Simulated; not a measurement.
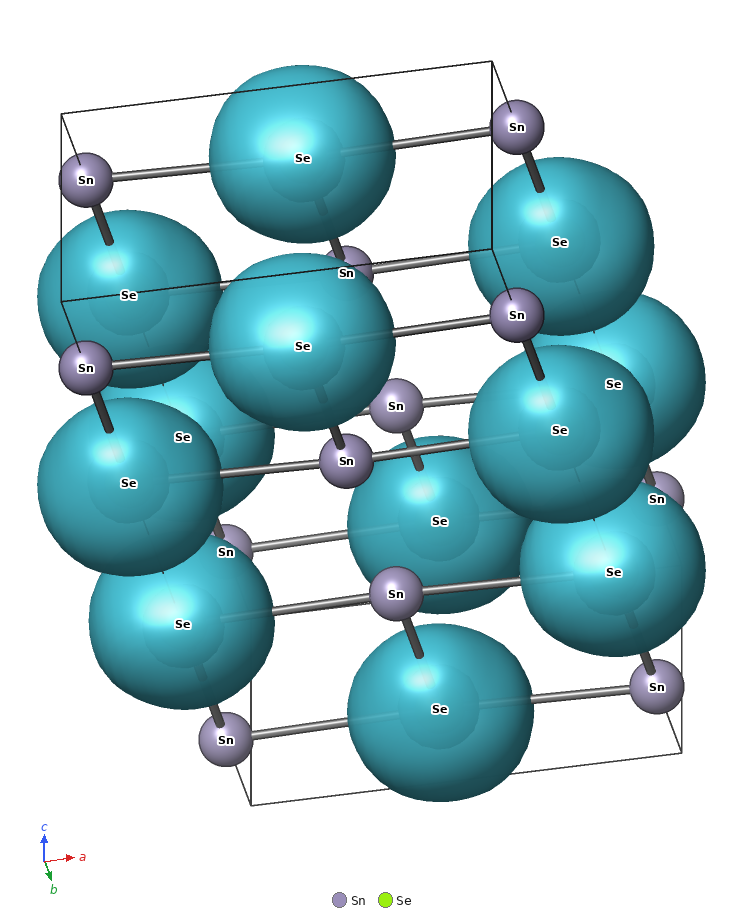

*SnSe. Isosurface of the electron localisation function at 0.65 (cyan), seen at an oblique angle. Only the valence region is drawn (cores and ρ < 0.01 e/Å³ removed). Sticks mark near contacts.*

Space group Cmmm (the run itself found Pmmn); a cell that goes back to a database of computed crystals (as listed there, or changed since), not necessarily the ambient phase.

Level of theory: DFT LDA, scalar-relativistic, plane waves, PAW.

In a PAW calculation such maps are meaningful between the atoms, not at the nuclei.

> Describe the localisation domains.

The ELF exceeds this value in four regions wrapped around Se (the valence shell of each), counted in one cell of 8 atoms. Regions shared between cells count once. Profiles from the grid: Sn–Se (2.68 Å): the ELF is about 0.55 at the midpoint. Sn–Se (2.87 Å): the ELF is about 0.45 at the midpoint and 0.30 at its lowest between the atoms.

> Metal or insulator at this level of theory?

It is gapless in this calculation (a metal or semimetal).

Cost: the LDA single point behind this (8 atoms in its input) needed 29 s of wall time on 2 threads of virtual AMD Turin (Zen 5), with a peak memory of 1.1 GiB. The host was shared with other jobs. The program was a development build.
